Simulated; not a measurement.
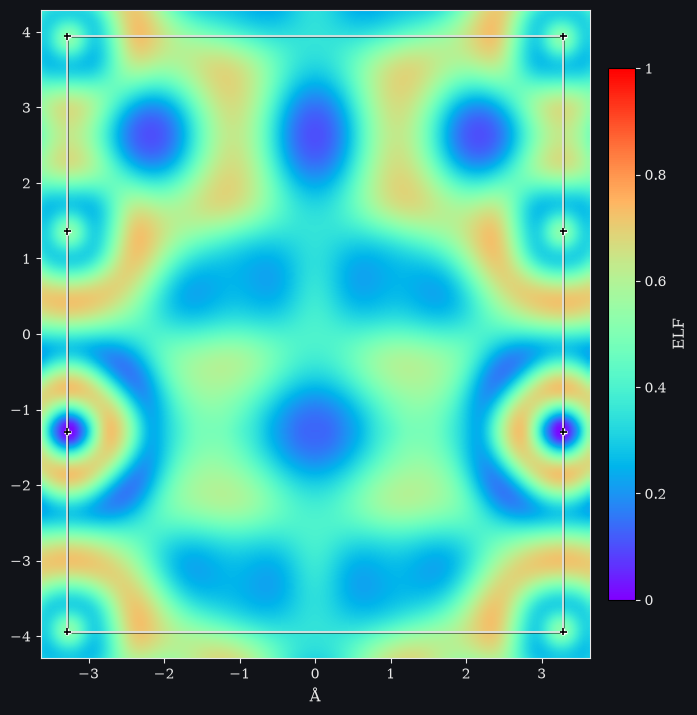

The electron localisation function on a plane through atoms (crosses mark nuclei in the plane).

Method: DFT LDA, scalar-relativistic, plane waves, PAW.

Candidates:
A. Si2W, a = 4.55 Å, b = 4.55 Å, c = 6.57 Å, α = 90.00°, β = 90.00°, γ = 120.00°. Space group P6₂22; a cell that goes back to a database of computed crystals (as listed there, or changed since), not necessarily the ambient phase; PAW files of the earlier set (soft_1).
B. ZnInGaO4, a = 3.28 Å, b = 3.28 Å, c = 25.48 Å, α = 90.00°, β = 90.00°, γ = 120.00°. Space group R3m; a cell that goes back to a database of computed crystals (as listed there, or changed since), not necessarily the ambient phase; PAW files of the earlier set (soft_1).

### Which candidate gave the map?

Candidate A: Si2W on the (110) plane of the conventional cell, which holds Si and W. Si–Si (2.58 Å): the ELF peaks at about 0.65 between the atoms.

Wall-clock times: LDA single point (9 atoms), 17 s on 4 threads; LDA cell relaxation (7 atoms), 2.8 min on 2 threads. They ran on Arm Neoverse N1. This isn't a like-for-like benchmark. The hosts were shared, and the program was a development build.
